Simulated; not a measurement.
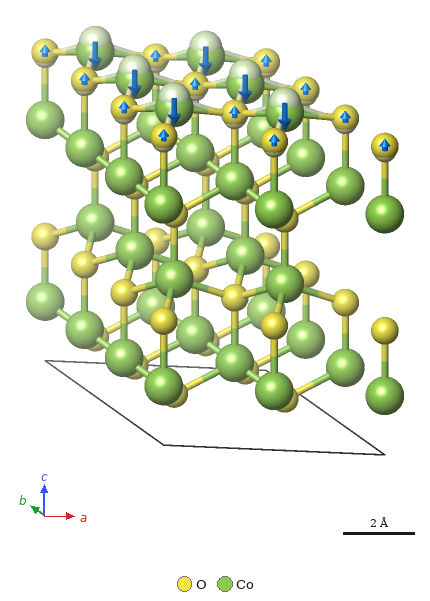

A constrained relaxation of a slab of composition CoO (cut from the P6_3mc phase). The starting structure is drawn faded, the final one solid; blue arrows show the displacements, 3 times their true length.

The picture is a ball-and-stick view of the 2 × 3 repeat of the cell, outlined in the plane, without the vacuum, seen slightly off an axis.

Case: clean slab, lower half held. The slab is the (0 0 1) face of CoO. 4 atoms are held fixed.

Theory: DFT PBE, scalar-relativistic, plane waves, PAW.

Input
```yaml
crystal:
  lattice:
    - [3.1673863795, 0.0, 0.0]
    - [-1.5836931898, 2.7430370683, 0.0]
    - [0.0, 0.0, 25.6692910985]
  atoms:
    - { symbol: O, position: [0.3333333333, 0.6666666667, 0.3311349724], spin: -0.17 }
    - { symbol: Co, position: [0.0, 0.0, 0.3598283209], spin: -2.32 }
    - { symbol: O, position: [0.0, 0.0, 0.434147161], spin: 0.17 }
    - { symbol: Co, position: [0.3333333333, 0.6666666667, 0.4628405596], spin: 2.32 }
    - { symbol: O, position: [0.3333333333, 0.6666666667, 0.5371594404], spin: -0.17 }
    - { symbol: Co, position: [0.0, 0.0, 0.5658527889], spin: -2.32 }
    - { symbol: O, position: [0.0, 0.0, 0.640171629], spin: 0.17 }
    - { symbol: Co, position: [0.3333333333, 0.6666666667, 0.6688650276], spin: 2.32 }
basis:
  ecutwfc: 420
kpoints:
  mp_grid: { grid: [9, 9, 1] }
hamiltonian:
  xc: pbe
scf:
  occupations: { method: gaussian, width: 0.05 }
output:
  forces: true
  eigenvalues: true
  populations: true
  write_density: true
  write_potential: true
  elf: true
  volumetric_format: npy
magnetization:
  spin_polarized: true
relax:
  adjacent_minimum: "off"
  f_tol: 0.03
  max_steps: 70
  constraints: [{ sites: [0, 1, 2, 3] }]
efield:
  axis: 3
  dipole_correction: true
  ramp_width: 0.04
```

Run as
```bash
dft run input.yaml --threads 2 --pin off --max-ram 5120MiB --backend cpu --events-out ev --progress --plain --runs-dir out
```

Which element moves most?

Cobalt: up to 0.27 Å, against 0.12 Å for oxygen.

What happened in the run?

Over 4 accepted moves (5 points after the start) the energy falls by 0.299 eV per cell of the calculation. Largest force component left free by the constraints: 1.1 eV/Å at the start, 0.019 eV/Å at the end. 1 step only repeated the SCF at the same geometry. The largest move is that of Co8, 0.27 Å along the normal (−c). By element the largest moves are Co 0.27 Å, O 0.12 Å. The lattice vectors keep their values. Near-neighbour distances that change, for instance: O7–Co8 1.971 → 1.861 Å, Co6–O7 1.908 → 1.982 Å, O5–Co6 1.971 → 1.990 Å, Co4–O5 1.908 → 1.902 Å. Among the angles between lasting bonds that change: Co6–O7–Co8 111.9° → 100.7°, Co8–O7–Co8 106.9° → 116.7°, O7–Co8–O7 106.9° → 116.7°. The program noted that the starting moments weren't kept. The run may lie on a higher electronic state than the lowest, so the end point isn't shown to be the ground-state structure.

Time and hardware: a run of the PBE relaxation behind this (8 atoms in its input) took 4.7 min on 2 threads of Intel Xeon at 2.5 GHz (Skylake/Cascade Lake), with a peak memory of 0.71 GiB. The host was shared, and the program was a development build.
